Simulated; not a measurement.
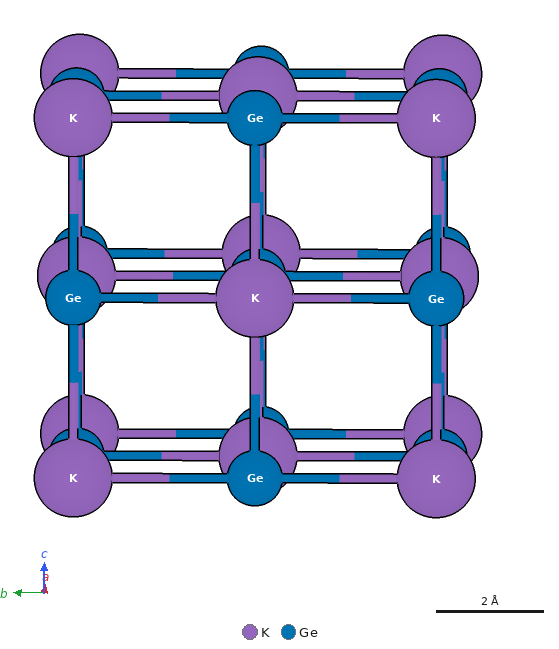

Reference structure: a symmetric starting cell of KGe. The picture is a ball-and-stick view of the conventional cell (4 times the calculation's cell), seen from a free direction. Lengths and directions refer to the drawn axes.

All numbers below come from DFT PBE, scalar-relativistic, plane waves, PAW. Set-up: plane-wave cutoff 420 eV; k-point mesh 9 × 9 × 9; occupations gaussian; smearing width 0.1 eV; no spin polarisation.

Now this is done to it. The cell is strained by −13.9 % along [1 1 1] and +4.1 % across it (volume −6.6 %), the atoms keeping their fractional coordinates. No relaxation follows. The starting cell wasn't computed here and needn't be at equilibrium, so the pressure needn't be due to the change alone.

Q: Predict the response.

A: The pressure is 0.4 GPa (not all of it need come from the change, since the unchanged cell can be under pressure at this level too). The principal stresses (compression positive) are −2.1 GPa along [1 1 1] and 1.7 GPa across it. All forces vanish by symmetry. Near-neighbour distances before and after: Ge–K 3.410 → 3.359 Å. The space group (tolerance 0.01 Å) goes from Fm-3m (No. 225) to R-3m (No. 166).

Drawn alike, the variant:

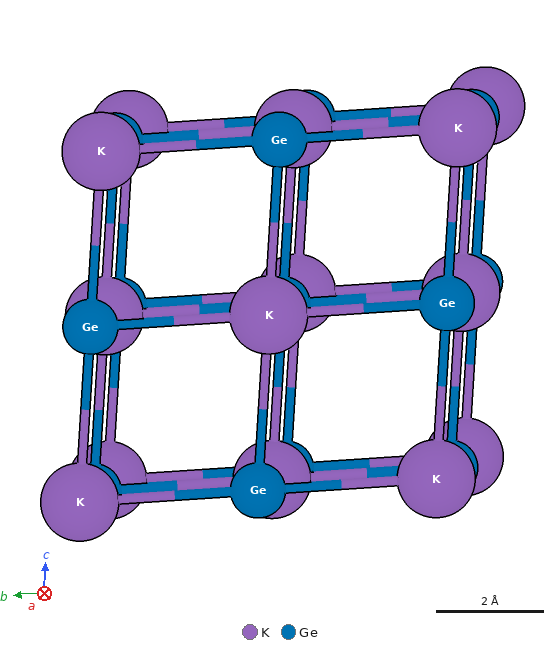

The PBE single point behind this (2 atoms in its input) took 6.3 s on one thread (processor not recorded). Launch command: `dft run input.yaml --threads 1 --pin off --max-ram 1331MiB --backend cpu --events-out ev --progress --plain --runs-dir out`. The program was a development build.
